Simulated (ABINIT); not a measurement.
```xyz
8
Lattice="4.6500 0.0000 0.0000 0.0000 4.6500 0.0000 0.0000 0.0000 4.6500" Properties=species:S:1:pos:R:3 pbc="T T T"
Hf    2.3250    0.0000    0.0000
Hf    0.0000    2.3250    0.0000
Hf    0.0000    0.0000    2.3250
Hf    2.3250    2.3250    2.3250
C     0.0000    0.0000    0.0000
C     2.3250    2.3250    0.0000
C     2.3250    0.0000    2.3250
C     0.0000    2.3250    2.3250
```

Space group Fm-3m.

These are results of Kohn-Sham DFT of a periodic cell, PBE, JTH PAW PBE v2.0 (ABINIT 10.8.3), not measurements.

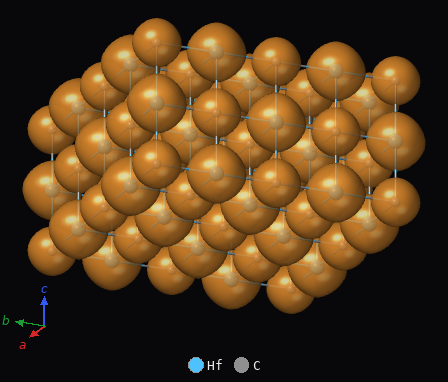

HfC. Isosurface of the valence pseudo-density at 0.6 e/Å³ (orange), seen at an oblique angle. Sticks mark near contacts.

The density is the valence pseudo-density of a PAW calculation; it isn't the true density close to the nuclei.

### What does this surface tell about the bonding?

At this value the density breaks into separate islands; it holds about 70 % of the electrons treated as valence. It bridges none of the near contacts. It is pinched off along the shortest Hf–C (2.33 Å) contacts. On the grid the lowest density along these lines, outside the cores, is 0.47 e/Å³ (Hf–C, 2.33 Å).

The PBE single point behind this (2 atoms in its input) took 7.3 s of wall time on one thread of Intel Xeon Platinum 8581C (Emerald Rapids). Command: `abinit run.abi > log 2>&1`. The host was shared with other jobs, which can slow a run.
